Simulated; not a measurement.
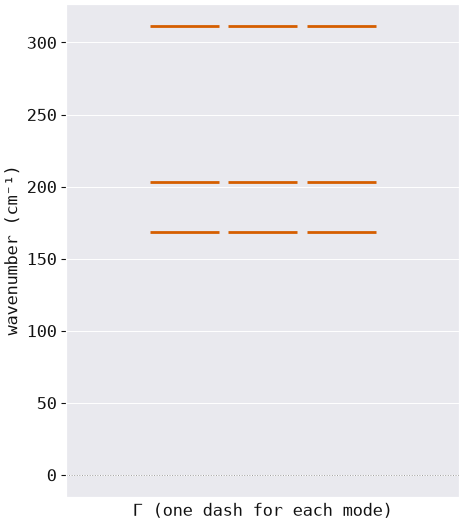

The picture above shows the zone-centre optical phonon frequencies (the three acoustic modes are left out).

Calculation: harmonic phonon frequencies at the zone centre with atoms at rest in the given cell, without the long-range term of polar modes, the three translations left out, imaginary frequencies are negative; plane waves with PAW datasets, Γ-centred k mesh. Level: LDA, no spin polarisation.

**For which of these solids was it computed?**
A. AlCu₃, Pm-3m (No. 221), 11.6 Å³/atom
B. BN, R3m (No. 160), 8.5 Å³/atom
C. Al₂Ru, I4/mmm (No. 139), 13.1 Å³/atom

A, AlCu₃: modes from 168.4 to 311.4 cm⁻¹. The others give: Al₂Ru, modes from 265.8 to 461.4 cm⁻¹; BN, modes from 752.9 to 1389.8 cm⁻¹.

For Al₂Ru, limits of the calculation: metal sensitive to the k mesh.

For AlCu₃, limits of the calculation: metal sensitive to the k mesh.

For BN, limits of the calculation: symmetry narrowed by fft grid.

Timing: 3 timed runs behind this (LDA phonon) took 82 s to 2.5 min of wall time each, on one thread of various AMD EPYC and Intel Xeon processors. The hosts were shared, so the times are rough. The program was a development build.
